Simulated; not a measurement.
Single-point calculation, with input and output: WO3

- system: WO3 (P4/nmm, 8 atoms in the cell)
- method: DFT PBEsol, scalar-relativistic, plane waves, PAW, no spin polarisation

The structure derives from a Materials Project entry. Figures and captions count atoms from 1; the log counts them from 0 in places.

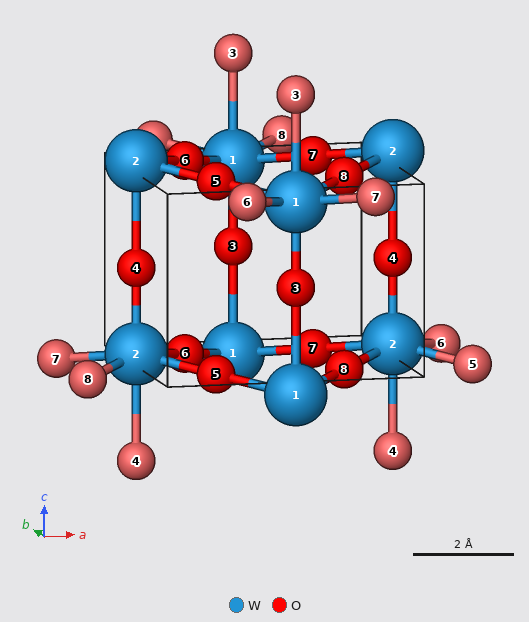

The structure (ball-and-stick view of the cell of the calculation, seen slightly off an axis; neighbours outside the cell are drawn fainter; atoms are numbered from 1 in the order of the input). Near neighbours in the crystal (not all of them lie inside the picture): W has 6 O at 1.76 to 2.19 Å; O has 2 W at 1.76 to 2.19 Å.

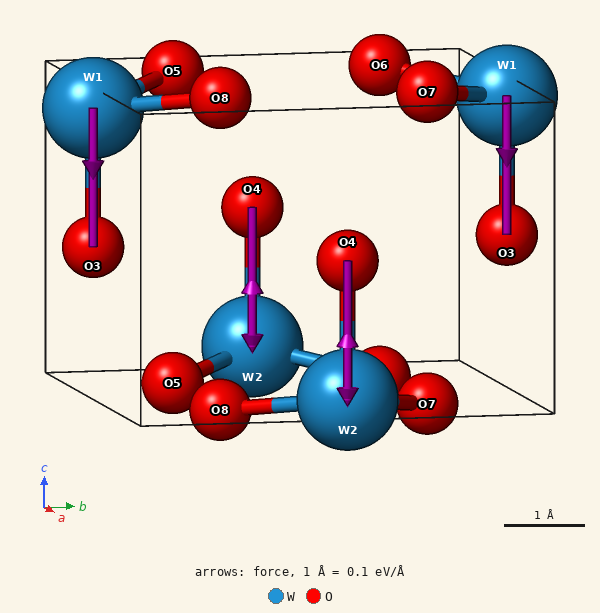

Forces on the atoms as pink arrows (ball-and-stick view of the cell of the calculation, seen slightly off an axis; atoms are numbered from 1 in the order of the input). The largest act on O3, O4 (0.19 eV/Å); W1, W2 (0.09 eV/Å). The geometry is not a stationary point of this energy.

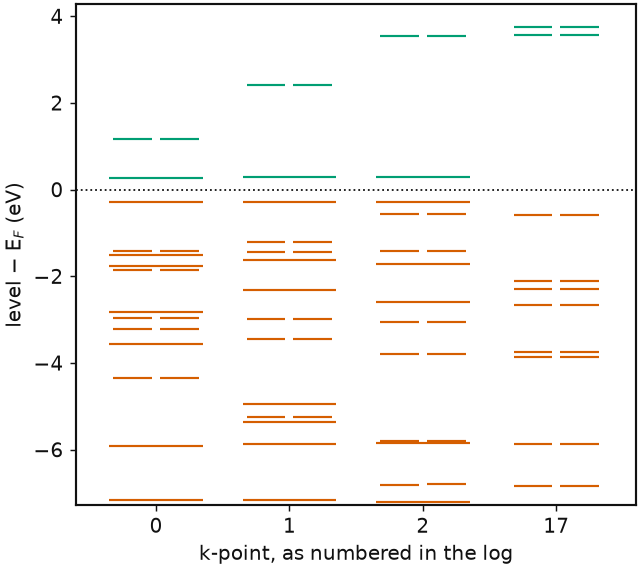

Kohn–Sham levels near the Fermi level (dotted) at the few k-points that the log prints; levels within 0.02 eV of each other stand side by side. Among these points the highest filled and lowest empty levels are 0.55 eV apart, which is the gap on the mesh.

The input that produced these results follows, with the program's output.

Input file
```yaml
crystal:
  lattice:
    - [5.32499735, 0.0, 0.0]
    - [0.0, 5.32499735, 0.0]
    - [0.0, 0.0, 3.94449455]
  atoms:
    - { symbol: W, position: [0.5, 0.0, 0.93481815] }
    - { symbol: W, position: [0.0, 0.5, 0.06518185] }
    - { symbol: O, position: [0.5, 0.0, 0.48917671] }
    - { symbol: O, position: [0.0, 0.5, 0.51082329] }
    - { symbol: O, position: [0.25, 0.25, 0.0] }
    - { symbol: O, position: [0.25, 0.75, 0.0] }
    - { symbol: O, position: [0.75, 0.75, 0.0] }
    - { symbol: O, position: [0.75, 0.25, 0.0] }
basis:
  ecutwfc: 420
kpoints:
  mp_grid: { grid: [4, 4, 4] }
hamiltonian:
  xc: pbesol
scf:
  occupations: { method: gaussian, width: 0.1 }
output:
  forces: true
  stress: true
  eigenvalues: true
```

Command:
```bash
dft run input.yaml --threads 4 --pin off --max-ram 8192MiB --backend cpu --events-out ev --progress --plain --runs-dir out
```

Log
```
Engine: dft, aarch64-unknown-linux-gnu
Pseudopotentials: kind: paw
Pseudopotential: W, paw, valence charge 14, recommended cutoff 420 eV (normal), W.paw
Pseudopotential: O, paw, valence charge 6, recommended cutoff 420 eV (normal), O.paw
Functional definition: PBEsol
  exchange = pbesol_x
  correlation = pbesol_c
Crystal: 8 atoms, lattice volume = 111.848 Å³
Basis set: ecut = 420 eV, 2165 PW (Γ), exchange–correlation on 72×72×54 points (8 copies of the dense FFT grid, shifted against one another)
Bands: 40, of which v1, the nominal top of the filled ones, is band 32 counted from 1 (31 counted from 0)
Symmetry: 16 space group operations
Space group: P4/nmm (ITA 129), of the structure as read, at distance tolerance 4.8e-5 Å
k-points: 18 of 64
Non-local potential: W, projectors of the file, l = 0: 3, l = 1: 2, l = 2: 2, l = 3: 1
Non-local potential: O, projectors of the file, l = 0: 2, l = 1: 2, l = 2: 1
PAW form: soft (Blöchl's): semilocal exchange-correlation on the pseudo side does not see the compensation charge
PAW frozen core: W, regenerated for the run's functional, and the local potential with it (the file was generated under x = pbe(κ = 0.804, μ = 0.2195149727645171), c = pbe(β = 0.06672455060314922))
PAW frozen core: O, regenerated for the run's functional, and the local potential with it (the file was generated under x = pbe(κ = 0.804, μ = 0.2195149727645171), c = pbe(β = 0.06672455060314922))
PAW one-centre angular grid: W, 590 points (default); XC on 64 Gauss nodes
PAW one-centre angular grid: O, 110 points (default); XC on 64 Gauss nodes
Initial density: superposition of atomic densities (neutral atoms: chi_scale 0, normalization atom), corrected by the library's trained network
Initial wavefunctions: pseudopotential atomic-orbital guess
Functional: x = pbesol(κ = 0.804, μ = 0.12345679012345678), c = pbesol(β = 0.046)
SCF iter   1: F=—  HF=-23880.465093 eV  |F-HF|=—  |Δ(HF+E_count)|=         —  Δρ=1.68e-2  dr2=2.79e-1  ethr=1.77e-3  ⟨swp⟩=5.8  Hψ=2900  notcnv=0  defer=2
preconditioner: auto → Resta (q_TF=auto, 2.486 Å⁻¹)  ε∞=5.7  [insulator: Δε(μ)=0.299 eV  Ē_g=11.242 eV  σ=0.100 eV  W_gap=0.97  n_scr=30 (ndim 8)  ℏωp=24.3 eV  f_vac=0.199  D(μ)=0.13/eV (n_scr^D=0)  ε∞_Penn≈5.7]
SCF iter   2: F=—  HF=-23880.412117 eV  |F-HF|=—  |Δ(HF+E_count)|=   5.30e-2  Δρ=5.66e-3  dr2=3.35e-2  ethr=4.36e-4  ⟨swp⟩=2.0  Hψ=1288  notcnv=0  defer=36
SCF iter   3: F=—  HF=-23880.405780 eV  |F-HF|=—  |Δ(HF+E_count)|=   6.34e-3  Δρ=1.50e-3  dr2=1.48e-3  ethr=5.24e-5  ⟨swp⟩=2.3  Hψ=1013  notcnv=0  defer=18
automatic band count: iteration 3 solves 39 bands in place of 40: the levels show a gap, and the empty bands left out lie too high to hold charge; the band table lists the bands solved (type scf.n_extra_bands for more)
SCF iter   4: F=—  HF=-23880.405974 eV  |F-HF|=—  |Δ(HF+E_count)|=   1.94e-4  Δρ=7.25e-4  dr2=5.47e-4  ethr=2.31e-6  ⟨swp⟩=2.0  Hψ=1242  notcnv=0  defer=18
SCF iter   5: F=—  HF=-23880.405879 eV  |F-HF|=—  |Δ(HF+E_count)|=   9.53e-5  Δρ=1.65e-4  dr2=2.28e-5  ethr=8.54e-7  ⟨swp⟩=2.1  Hψ=1020  notcnv=0  defer=18
SCF iter   6: F=—  HF=-23880.405311 eV  |F-HF|=—  |Δ(HF+E_count)|=   5.68e-4  Δρ=5.40e-5  dr2=4.48e-6  ethr=3.56e-8  ⟨swp⟩=2.4  Hψ=1306  notcnv=0  defer=18
SCF iter   7: F=—  HF=-23880.405310 eV  |F-HF|=—  |Δ(HF+E_count)|=   2.49e-7  Δρ=1.68e-5  dr2=4.73e-7  ethr=6.99e-9  ⟨swp⟩=2.2  Hψ=791  notcnv=0  defer=18
SCF iter   8: F=-23880.405311 eV  HF=-23880.405311 eV  |F-HF|=4.49e-8  |Δ(HF+E_count)|=   4.36e-7  Δρ=3.20e-6  dr2=2.05e-8  ethr=1.56e-10  ⟨swp⟩=8.8  Hψ=2943  notcnv=0
SCF 1 converged in 8 iterations: F = -23880.405311 eV  dr2 = 2.05e-8
  greatest PAW one-centre occupation: 1.000 electrons in one spin orbital (limit 2), on the W atom at site 1 (counted from 0), in its partial waves of l = 0
SCF converged after 8 iterations
Free energy (F): -23880.405311 eV
Harris-Foulkes:  -23880.405311 eV  (|F-HF|=4.49e-8)
Internal energy: -23880.405308 eV  (E = F + TS)
E sigma→0 (E₀):  -23880.405309 eV
Entropy (-TS):   -0.000003 eV (-0.000 meV/atom)
Fermi energy:    6.194053 eV
--- Per-component energies (eV) ---
  E_band       = -714.846189
  E_kinetic    = 1935.791256
  E_local      = -5471.524814  (includes V_loc(G=0)·N_el)
  E_nonlocal   = 290.229197
  E_hartree    = 2011.613729
  E_xc         = -959.640704
  E_vxc        = -1027.298390  (∫ρ·V_xc dr)
  E_paw        = -17783.981632  (= ΣΔE_a)
  E_vpaw       = -465.290134  (= ΣTr[D̂ρ^β])
  E_aug_tail   = 0.014710  (compensation charges beyond the density's cutoff)
  E_ewald      = -3903.562361
  E_core_change = 0.655312  (= ΣΔE_core)
  E_smearing   = -0.000003  (= −TS)
  E_closure    = -0.000000  (closes the sum)
  Σ components = -23880.405311   (vs F -23880.405311, Δ=0.00e0)
--- Forces (eV/Å), atoms counted from 1 ---
  atom   1  W      0.00000000     0.00000000    -0.09164152
  atom   2  W      0.00000000     0.00000000     0.09164152
  atom   3  O      0.00000000     0.00000000     0.18575064
  atom   4  O      0.00000000     0.00000000    -0.18575064
  atom   5  O      0.00000000     0.00000000     0.00000000
  atom   6  O      0.00000000     0.00000000     0.00000000
  atom   7  O      0.00000000     0.00000000    -0.00000000
  atom   8  O      0.00000000     0.00000000    -0.00000000
  max |Σ_I F_I| component: 4.81e-29 eV/Å
--- Stress (GPa, compression-positive) ---
       -1.554721       0.000000       0.000000
        0.000000      -1.554721       0.000000
        0.000000       0.000000      -1.512967
  P = ⅓ Tr σ = -1.5408 GPa (-15.408 kbar)
--- Band table (eV; the first three rows and the last of 18) ---
  k-point 0: bands = ["-68.7737", "-68.7733", "-33.1181", "-33.1136", "-33.0843", "-33.0843", "-33.0138", "-33.0138", "-12.5002", "-11.7247", "-11.6733", "-11.5267", "-10.4803", "-10.4803", "-1.2508", "-0.9640", "0.2773", "1.8475", "1.8475", "2.6344", "2.9847", "2.9847", "3.2241", "3.2241", "3.3739", "4.3307", "4.3307", "4.4425", "4.6927", "4.7745", "4.7745", "5.9105", "6.4667", "7.3616", "7.3616", "10.7550", "10.7720", "10.7720", "11.2868"]
  k-point 1: bands = ["-68.7736", "-68.7732", "-33.1412", "-33.1363", "-33.0830", "-33.0830", "-33.0127", "-33.0127", "-12.3443", "-11.6654", "-11.2316", "-11.1760", "-10.4708", "-10.4708", "-1.2500", "-0.9643", "0.3175", "0.8358", "0.9372", "0.9372", "1.2384", "2.7479", "2.7479", "3.2150", "3.2150", "3.8762", "4.5779", "4.7613", "4.7613", "4.9921", "4.9921", "5.9138", "6.4750", "8.6196", "8.6196", "11.0340", "11.0340", "11.2836", "11.3869"]
  k-point 2: bands = ["-68.7736", "-68.7731", "-33.1642", "-33.1589", "-33.0817", "-33.0817", "-33.0117", "-33.0117", "-12.2480", "-11.6575", "-10.7031", "-10.6261", "-10.4613", "-10.4613", "-1.2487", "-1.0155", "-0.6217", "-0.6020", "0.3585", "0.3939", "0.3939", "2.3994", "2.3994", "3.1305", "3.1305", "3.6042", "4.4674", "4.7689", "4.7689", "5.6303", "5.6303", "5.9177", "6.4826", "9.7316", "9.7316", "11.2801", "11.3853", "11.4709", "11.4709"]
  k-point 17: bands = ["-68.7733", "-68.7733", "-33.1614", "-33.1614", "-33.0860", "-33.0860", "-33.0078", "-33.0078", "-11.9286", "-11.9286", "-10.6624", "-10.6624", "-10.5021", "-10.5021", "-1.1313", "-1.1313", "-0.6371", "-0.6371", "0.3320", "0.3320", "2.3244", "2.3244", "2.4401", "2.4401", "3.5286", "3.5286", "3.9096", "3.9096", "4.0790", "4.0790", "5.6059", "5.6059", "9.7556", "9.7556", "9.9416", "9.9416", "11.4624", "11.4624", "12.6681"]
```

Key numbers

| quantity | value |
| --- | --- |
| outcome | converged |
| space group (tolerance 0.01 Å) | P4/nmm (129) |
| electrons treated | 64 |
| free energy | −23880.4053 eV |
| Fermi energy | 6.194 eV |
| gap on the k-point mesh | 0.55 eV |
| pressure | −1.54 GPa |
| largest force (length of the vector) | 0.186 eV/Å |
| hardware | 4 threads of Arm Neoverse N1, 16 GiB of memory available, shared host |
| wall time | 2.4 s (CPU time 8.6 s) |
| peak memory | 0.43 GiB |

Remarks

Spin–orbit coupling is left out, which matters for W.
